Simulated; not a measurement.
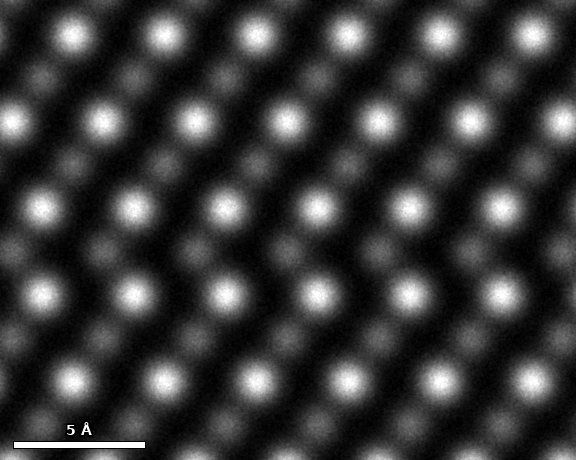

iDPC-like image of PrS (Fm-3m, No. 225) along [110]. Simulated as the projected potential of neutral atoms (B = 0.5 Å²) blurred by a 0.99 Å probe, the thin-sample limit of integrated differential phase contrast. Shot noise was added.

One planar defect was built into the perfect crystal by geometry alone, without relaxation. Host structure: the geometry given to an electronic-structure calculation, possibly off equilibrium.

Q: Find the planar defect and say what kind it is.

A planar fault (a stacking fault or antiphase boundary) runs horizontally about 10 Å below the top edge. The part above it is shifted along the boundary by 1/3 of the 3.51 Å repeat of the rows (1.2 Å to the right, the same as 2.3 Å to the left); both parts keep the same orientation.

Run time: the calculation behind this (4 atoms in its input) needed 4 min on 2 threads (processor not recorded). The program was a development build.
